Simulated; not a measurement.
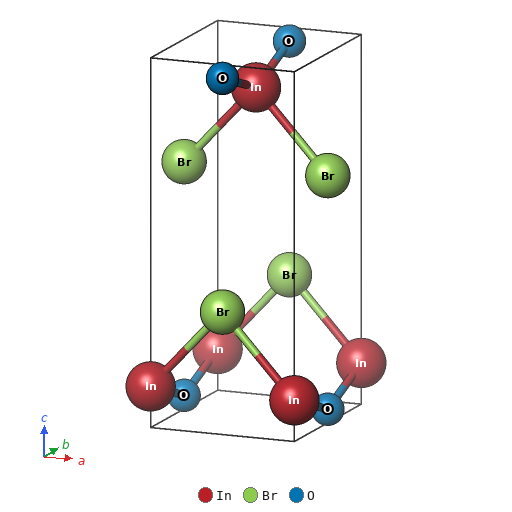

System: InBrO, space group Pmmn (No. 59). The picture shows the conventional cell.

Starting cell:
```
CELL_PARAMETERS angstrom
3.64760 0.00000 0.00000
0.00000 4.07718 0.00000
0.00000 0.00000 8.90793
ATOMIC_POSITIONS crystal
In 0.50000 0.50000 0.88847
In 0.00000 0.00000 0.11153
Br 0.00000 0.50000 0.66877
Br 0.50000 0.00000 0.33123
O 0.00000 0.50000 0.03681
O 0.50000 0.00000 0.96319
```

Computed with an electronic-structure code: volume and cell lengths of one structure relaxed by several density functionals; plane waves with PAW datasets, Γ-centred k mesh. All runs: no spin polarisation.

occupations Gaussian; smearing width 0.02 eV.

The space group named is that of the starting cell.

What does the calculation give for the volume by functional? The cases: LDA; PBE+D3(BJ).

LDA gives 20.36 Å³/atom, PBE+D3(BJ) 21.72 Å³/atom.

| functional | volume (Å³/atom) | gap on the k mesh (eV) |
| --- | --- | --- |
| LDA | 20.36 | 2.009 |
| PBE+D3(BJ) | 21.72 | 2.066 |

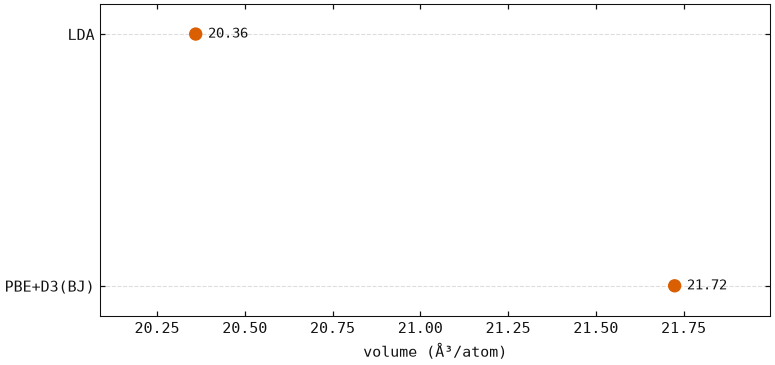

Wall time of the runs with 6 atoms in the input, where recorded: PBE+D3(BJ) cell relaxation, 74 s on 2 threads of Intel Xeon Platinum 8375C (Ice Lake); LDA cell relaxation, 3.2 min on one thread of Intel Xeon Platinum 8259CL (Skylake/Cascade Lake). Each time covers all that its run computed. The hosts were shared, and the program was a development build.
